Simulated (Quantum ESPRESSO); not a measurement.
**BaS: 7 runs along one coordinate**

System: BaS (Fm-3m, 2 atoms in the cell).
Method: Kohn-Sham DFT of a periodic cell, r2SCAN, SG15 PBE 1.2, no spin polarisation (Quantum ESPRESSO 7.5).

The 7 runs differ only in the geometry, by an even scaling of the cell at fixed fractional positions. The structure derives from an entry of the Crystallography Open Database.

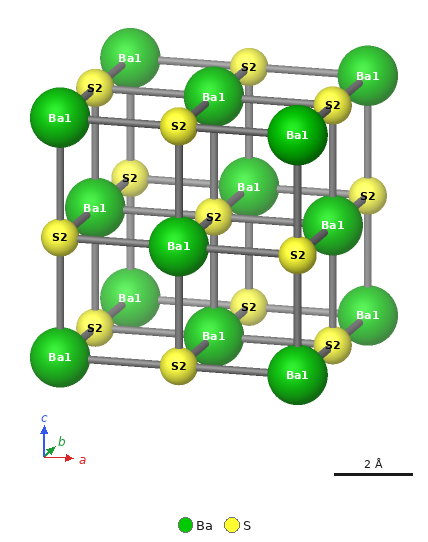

Figure 1. The structure of run 4 (ball-and-stick view of the cell 4 times as large as that of the calculation, set on its symmetry axes, seen slightly off an axis; atoms are numbered from 1 in the order of the input).

**Input of run 4**
```
&CONTROL
  calculation = 'scf'
  prefix = 'pwscf'
  outdir = './tmp'
  pseudo_dir = './pseudo'
  tprnfor = .true.
  tstress = .true.
  disk_io = 'nowf'
/
&SYSTEM
  ibrav = 0
  nat = 2
  ntyp = 2
  ecutwfc = 52
  nbnd = 14
  input_dft = 'r2scan'
  occupations = 'smearing'
  smearing = 'fd'
  degauss = 0.00367493
  nosym = .true.
  nr1 = 40
  nr2 = 40
  nr3 = 40
/
&ELECTRONS
  conv_thr = 1d-08
  electron_maxstep = 120
  mixing_beta = 0.5
/
ATOMIC_SPECIES
Ba   137.3270 Ba_ONCV_PBE-1.2.upf
S     32.0600 S_ONCV_PBE-1.2.upf
CELL_PARAMETERS angstrom
   0.0000000000    3.1937500000    3.1937500000
   3.1937500000    0.0000000000    3.1937500000
   3.1937500000    3.1937500000    0.0000000000
ATOMIC_POSITIONS crystal
Ba     0.0000000000    0.0000000000    0.0000000000
S      0.5000000000    0.5000000000    0.5000000000
K_POINTS automatic
5 5 5 0 0 0
```

Command:
```bash
OMP_NUM_THREADS=1 mpirun -n 2 pw.x -nk 2 -in pw.in > pw.out
```

Lattice vectors (Å) and fractional positions of run 4:
```
   0.000000    3.193750    3.193750
   3.193750    0.000000    3.193750
   3.193750    3.193750    0.000000
Ba  0.000000  0.000000  0.000000
S   0.500000  0.500000  0.500000
```

Run 5 differs from it as follows:
```diff
-   0.0000000000    3.1937500000    3.1937500000
-   3.1937500000    0.0000000000    3.1937500000
-   3.1937500000    3.1937500000    0.0000000000
+   0.0000000000    3.2149012787    3.2149012787
+   3.2149012787    0.0000000000    3.2149012787
+   3.2149012787    3.2149012787    0.0000000000
```

**Results, with one run withheld**

| run | volume per atom (Å³) | free energy per atom, from the lowest run given (meV) | pressure (GPa) | gap on the mesh (eV) |
| --- | --- | --- | --- | --- |
| 1 | 30.622 | 28.23 | 4.04 | 2.58 |
| 2 | 31.273 | 14.16 | 2.79 | 2.62 |
| 3 | 31.925 | 4.92 | 1.68 | 2.65 |
| 4 | 32.576 | 0.00 | 0.67 | 2.68 |
| 5 | 33.228 | ? | ? | ? |
| 6 | 33.879 | 1.40 | −1.05 | 2.73 |
| 7 | 34.531 | 6.97 | −1.77 | 2.75 |

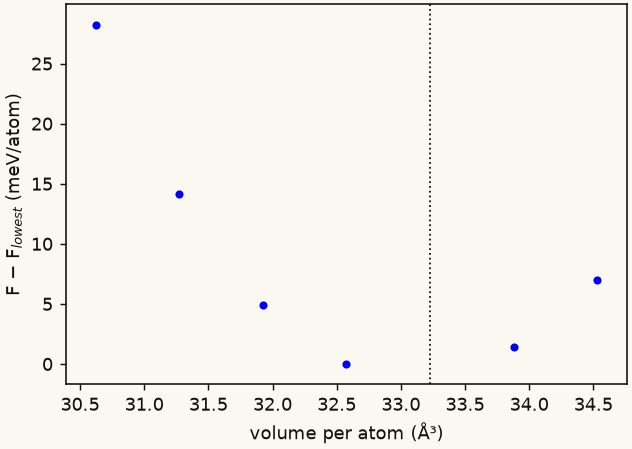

Figure 2. Free energy per atom of the runs given; the dotted line marks run 5.

Estimate the energy of run 5 from the others.

A cubic polynomial in V^(−2/3) (the Birch–Murnaghan form), fitted to the 6 runs given, misses them by at most 0.01 meV per atom. With x = V^(−2/3) − 0.09836 Å⁻², it reads F = 0.82749 + 2934.6 x + 1.1085e+06 x² + 2.9321e+06 x³ (meV per atom). At run 5 it gives −1.04 meV per atom, and the run itself gives −1.06. The slope of the fit gives a pressure −dF/dV of −0.19 GPa there, and the run prints −0.23 GPa. The fit has its minimum at 33.086 Å³ per atom, where V d²F/dV² gives 44.4 GPa: the bulk modulus at this level, since symmetry fixes the shape and the positions. The gap on the mesh goes, without turning, from 2.58 eV in run 1 to 2.75 eV in run 7; run 5 has 2.70 eV. These are gaps of this functional on this mesh, which can miss the band edges; they aren't the measured gap.

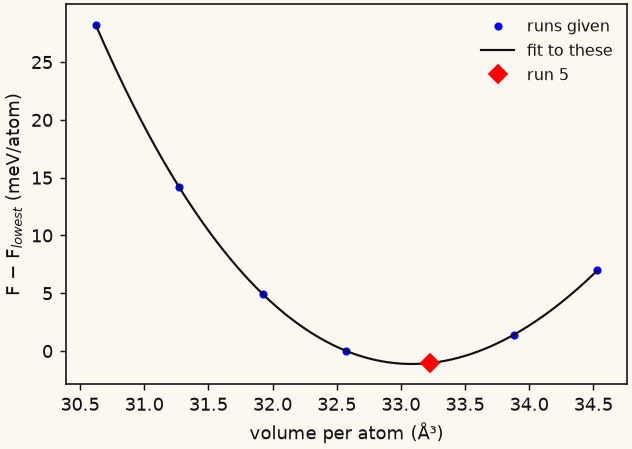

Figure 3. The fit and the withheld run.

**Some lines of the output (run 5)**
```
[...]
     unit-cell volume          =     448.4660 (a.u.)^3
     number of k points=    63  Fermi-Dirac smearing, width (Ry)=  0.0037
     total energy              =     -72.22094009 Ry
     total energy              =     -72.28621016 Ry
     total energy              =     -72.29578794 Ry
     total energy              =     -72.29767574 Ry
     total energy              =     -72.29866081 Ry
     total energy              =     -72.29866325 Ry
     total energy              =     -72.29866395 Ry
     the Fermi energy is     6.5023 ev
!    total energy              =     -72.29866401 Ry
     The total energy is F=E-TS. E is the sum of the following terms:
     Computing stress (Cartesian axis) and pressure
          total   stress  (Ry/bohr**3)                   (kbar)     P=       -2.33
```

Notes: Further notes kept with the run: potentials made for another functional. Notes on the run: SCF correction compared to forces is large. Points of doubt noted for this run: potentials made for another functional.

Cost: 7 timed runs behind this (r2SCAN single point; inputs of 2 atoms) needed 57 to 64 s of wall time each (median 58 s), on 2 MPI ranks of Arm Neoverse V2. The hosts were shared, so the times are rough.
